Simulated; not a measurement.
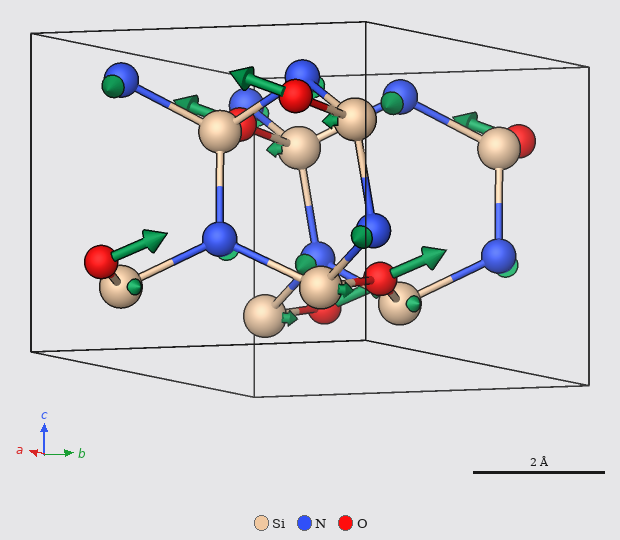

The lowest optical mode of crystalline Si2N2O, space group Cmc2₁ (No. 36), at the zone centre. The green arrows give the relative displacements of the atoms. The picture is a ball-and-stick view of the conventional cell (2 times the calculation's cell), seen from a free direction. Lengths and directions refer to the drawn axes.

Computed with an electronic-structure code, DFT PBE, scalar-relativistic, plane waves, PAW.

The input:
```yaml
crystal:
  lattice:
    - [4.481523007, -2.7742503786, 0.0]
    - [4.481523007, 2.7742503786, 0.0]
    - [0.0, 0.0, 4.8967438133]
  atoms:
    - { symbol: Si, position: [0.026569134, 0.3273834012, 0.2755530459] }
    - { symbol: Si, position: [0.973430866, 0.6726165988, 0.7755530459] }
    - { symbol: Si, position: [0.6726165988, 0.973430866, 0.2755530459] }
    - { symbol: Si, position: [0.3273834012, 0.026569134, 0.7755530459] }
    - { symbol: "N", position: [0.0957534706, 0.3428539352, 0.6197824079] }
    - { symbol: "N", position: [0.9042465294, 0.6571460648, 0.1197824079] }
    - { symbol: "N", position: [0.6571460648, 0.9042465294, 0.6197824079] }
    - { symbol: "N", position: [0.3428539352, 0.0957534706, 0.1197824079] }
    - { symbol: O, position: [0.7901996831, 0.2098003169, 0.2253290927] }
    - { symbol: O, position: [0.2098003169, 0.7901996831, 0.7253290927] }
basis:
  ecutwfc: 420
kpoints:
  mp_grid: { grid: [6, 6, 6] }
hamiltonian:
  xc: pbe
scf:
  occupations: { method: fixed }
output:
  eigenvalues: true
phonons:
  method: dfpt
  dielectric: true
  rigid_motions: translations
  eigenvectors: true
```

Run as
```bash
dft run input.yaml --threads 4 --pin off --max-ram 12288MiB --backend cpu --events-out ev --progress --plain --runs-dir out
```

Frequencies are those without the non-analytic (LO–TO) term.

Q: Is this crystal at a minimum with respect to the drawn distortion?

A: Yes: this softest mode has a real frequency, and so have all others here. That speaks for this wave vector alone: the rest of the zone isn't judged here. This is the A₁ mode at 177 cm⁻¹, the lowest optical level, infrared- and Raman-active by symmetry. It mainly bends the N–Si, O–Si bonds; the kinetic energy is shared as O 59 %, N 27 %, Si 14 %. Its infrared intensity is 0.0044 (D/Å)²/amu.

Run time: the PBE phonon run behind this took 5.3 min of wall time on 4 threads of AMD EPYC (Zen 3), with a peak memory of 2.1 GiB. The host was shared, and the program was a development build.
